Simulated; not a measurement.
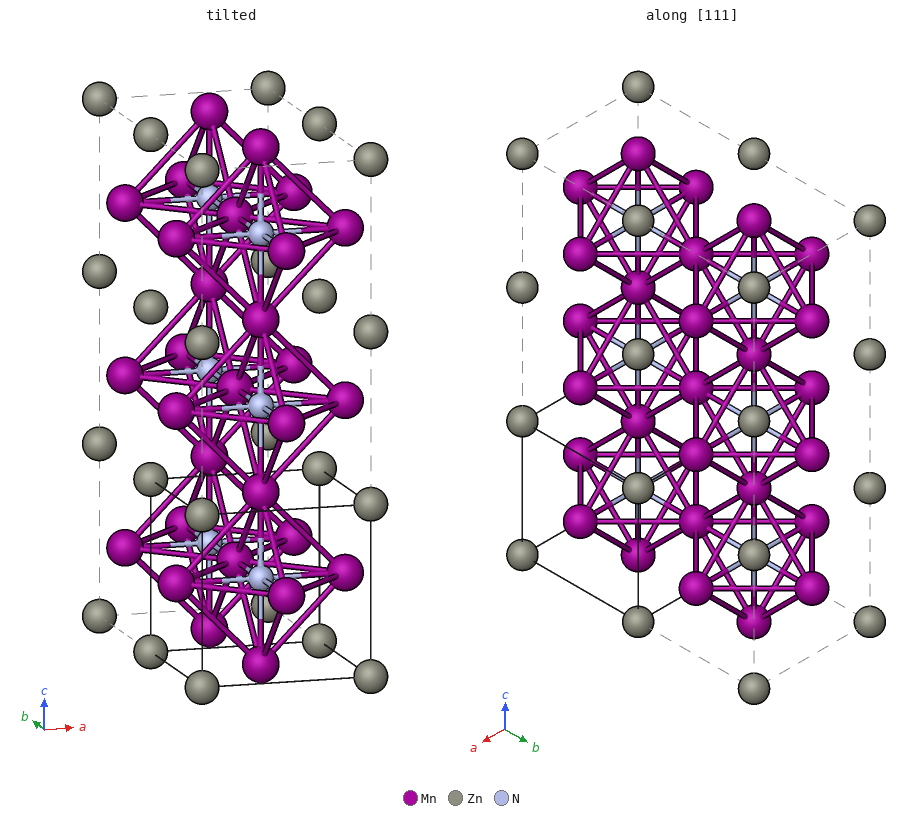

Shown here is a ball-and-stick view of the crystal, taken slightly off an axis and along [111]. A block of 1×2×3 cells is shown, with one conventional unit cell in solid outline. Cell: a = 3.571 Å, b = 3.571 Å, c = 3.571 Å, α = 90.00°, β = 90.00°, γ = 90.00°.

Its composition is Mn3ZnN. Space group: Pm-3m (No. 221). Lattice: primitive cubic. It adopts the structure known as cubic antiperovskite. Counting shared atoms by their share gives 3 Mn, 1 Zn, 1 N, or 5 atoms.

The structure comes from a structure based on an entry of the Crystallography Open Database. The cell was then strained or its atoms displaced on purpose. An electronic-structure calculation with the program was run on it.

At this level of theory the run's own cell isn't at rest (compressed, at 42 GPa), so its distances can differ from those at equilibrium, the more so the softer the solid.

Timing: a run of the PBEsol single point behind this (5 atoms in its input) took 26 s on one thread of Arm Neoverse V1, with a peak memory of 0.48 GiB. The host was shared, so the time is rough. The program was a development build.
